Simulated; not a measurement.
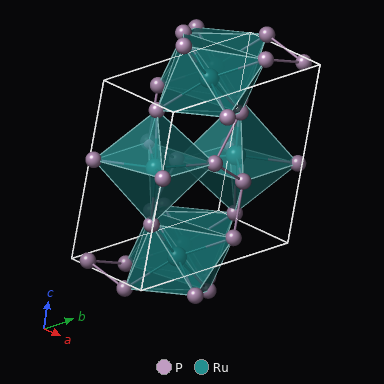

Drawn in the polyhedral manner and seen slightly off an axis. The frame is the conventional unit cell; atoms at its boundary are shown with their periodic copies. A few atoms beyond the faces are included.

P$_{3}$Ru, space group P-1 (No. 2), a = 5.895 Å, b = 5.952 Å, c = 8.117 Å, α = 68.66°, β = 70.27°, γ = 72.78°. The cell started as a structure listed in the Materials Project. Earlier steps of the study may have refined or changed the cell and positions. An electronic-structure calculation with the program was run on it.

This one geometry was computed with an electronic-structure code (DFT, plane waves, PAW) at five levels of theory: HSE06, r2SCAN, PBE with spin-orbit coupling, PBE and PBE0. It was relaxed beforehand with r2SCAN.

Which level gives the highest pressure at this volume, and what does that say about its equilibrium volume?

Highest: PBE with spin-orbit coupling (1.9 GPa) and PBE (1.9 GPa), which points to the largest equilibrium volume. Lowest, with the smallest volume: HSE06 (-3.1 GPa) and PBE0 (-3.2 GPa). Levels within 0.5 GPa of each other can't be told apart.

How does the band gap change with the level of theory?

PBE with spin-orbit coupling: a gap of 0.97 eV, indirect; PBE: a gap of 0.98 eV, indirect; r2SCAN: a gap of 1.18 eV, indirect; HSE06: a gap of 1.92 eV, indirect; PBE0: a gap of 2.59 eV, indirect.

Collect the results in a table.

| level | cutoff (eV) | k-mesh of the run's cell | gap (eV) | pressure (GPa) |
| --- | --- | --- | --- | --- |
| HSE06 | 420 | 4×4×2 | 1.92 | -3.1 |
| r2SCAN | 500 | 6×6×4 | 1.18 | 0.0 |
| PBE with spin-orbit coupling | 420 | 6×6×4 | 0.97 | 1.9 |
| PBE | 420 | 6×6×4 | 0.98 | 1.9 |
| PBE0 | 420 | 4×4×2 | 2.59 | -3.2 |

Gaps are taken on the k-mesh, the band path or extra points of each run.

Time and hardware: 5 timed runs behind this (inputs of 16 atoms) needed 21 s to 2.7 min of wall time each (median 21 s), on one NVIDIA H100 GPU, with 2 threads of AMD EPYC 7R13 (Zen 3). Among them: r2SCAN single point, 21 s; PBE band structure, 21 s; HSE06 single point, 2 min; PBE0 single point, 2.7 min. Each time covers all that its run computed. The hosts were shared, so the times are rough. The program was a development build.
